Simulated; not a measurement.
**WO3: density, localisation and related maps**

```
CELL_PARAMETERS angstrom
0.00000 0.00000 3.79961
3.79961 -3.79961 0.00000
3.79961 3.79961 0.00000
ATOMIC_POSITIONS crystal
W 0.00000 0.00000 0.00178
W 0.00000 0.50000 0.50178
O 0.50000 0.50000 0.49354
O 0.50000 0.00000 0.99354
O 0.00000 0.75051 0.24303
O 0.00000 0.25051 0.74303
O 0.00000 0.24949 0.24303
O 0.00000 0.74949 0.74303
```

Space group Amm2; a cell that goes back to a database of computed crystals (as listed there, or changed since), not necessarily the ambient phase; not relaxed (largest force 0.4 eV/Å); PAW files of the earlier set (soft_1).

Method: DFT PBEsol, scalar-relativistic, plane waves, PAW.

Core electrons are frozen (PAW), and the valence fields are smoothed inside the atomic spheres.

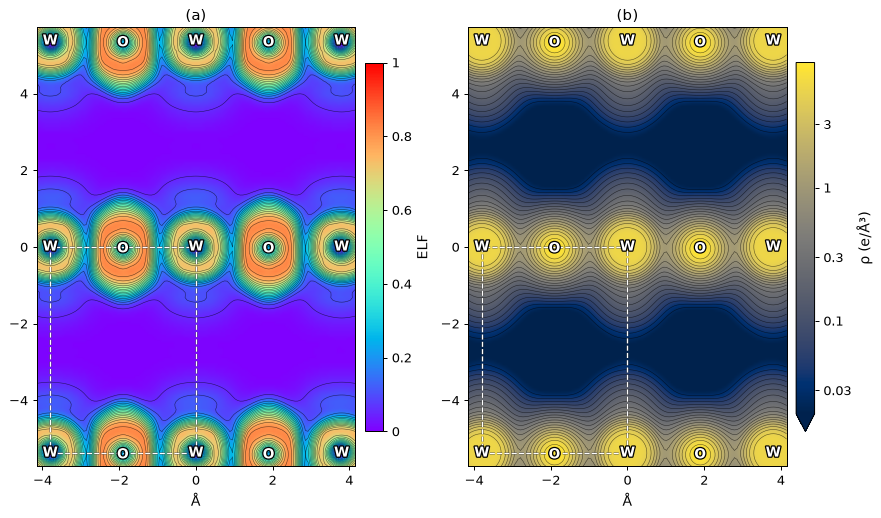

Figure 1. (a) ELF; (b) valence charge density (pseudo) on the (010) plane of the conventional cell.

Q: Interpret the plot.

A: Atoms in the plane: W and O.
Between the atoms the lowest density in this plane is 0.002 e/Å³.
The features right at W lie inside the PAW spheres, where the map follows smoothed inner orbitals and isn't to be read closely.

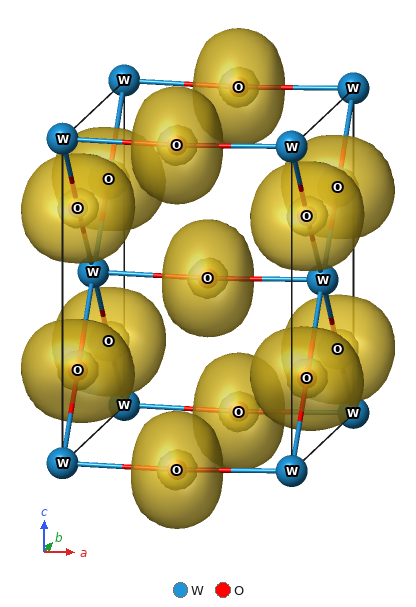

Figure 2. Isosurface of the ELF at 0.65 (yellow), seen slightly off an axis. Core shells and regions of very low density are left out. Sticks mark near contacts.

Q: Where are the electrons localised?

A: The ELF exceeds this value in six regions wrapped around O (the valence shell of each), counted in one cell of 8 atoms. Regions shared between cells count once. Profiles from the grid: W–O (1.86 Å): the ELF peaks at about 0.80 in the valence shell of O, 0.5 Å from its nucleus, and drops to about 0.25 between the two atoms. W–O (1.94 Å): the ELF peaks at about 0.80 in the valence shell of O, 0.6 Å from its nucleus, and drops to about 0.25 between the two atoms.

Q: Metal or insulator at this level of theory?

A: It is gapped, with a Kohn–Sham gap of 0.66 eV at the computed k-points, an upper bound to the gap of this method.

Time and hardware: the PBEsol single point behind this (4 atoms in its input) took 17 s (wall time) on one thread of Intel Xeon 6975P-C (Granite Rapids), with a peak memory of 0.58 GiB. Command: `dft run input.yaml --threads 1 --pin off --max-ram 2048MiB --backend cpu --events-out ev --progress --plain --runs-dir out`. The host was shared with other jobs. The program was a development build.
